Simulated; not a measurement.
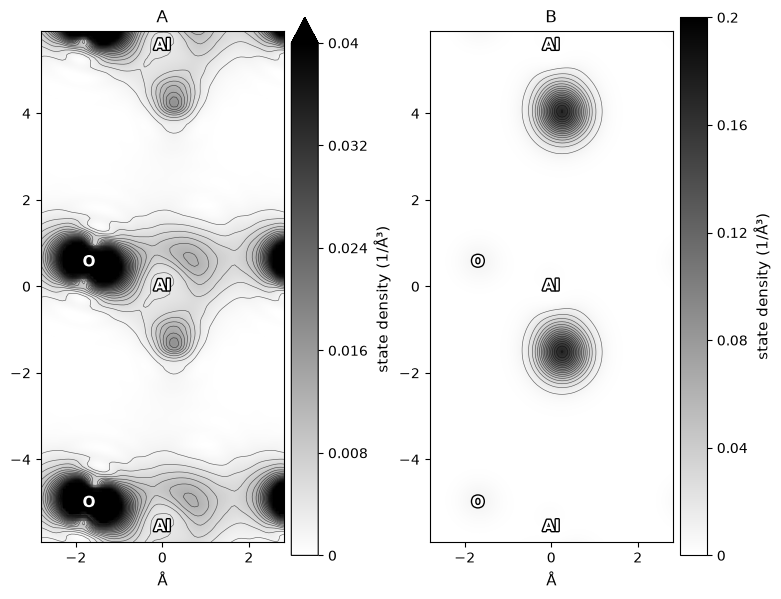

Al$_{2}$O$_{3}$: densities of the states in two energy windows, on the (11̄0) plane of the conventional cell.

Space group Cmc2_1; the calculation finds a residual pressure of about −2 GPa at this fixed cell. This isn't the usual form at ambient conditions. The cell comes from a database of computed structures, not from a measurement.

Level of theory: DFT LDA, scalar-relativistic, plane waves, PAW.

Core electrons are frozen (PAW), so the fields are smoothed inside the atomic spheres.

Q: Match the panels to the energy ranges (zero at the valence-band maximum): −15.63 to −15.40 eV and −6.5 to −4.3 eV.

A: Panel A: −6.5 to −4.3 eV, the lower third of the upper valence band, mainly O 2p (80 %), Al 3s (10 %) and Al 3p (10 %).
Panel B: −15.63 to −15.40 eV, a separate group of bands (semicore or deep states), mainly O 2s (80 %) and Al 3p (15 %).
The characters are Löwdin shares on a minimal set of atomic orbitals.

Cost: of two timed runs behind this (inputs of 10 atoms), the shorter took 3.4 s of wall time and the longer 39 s, on 2 threads of AMD EPYC 9R45 (Zen 5). The hosts were shared, and the program was a development build.
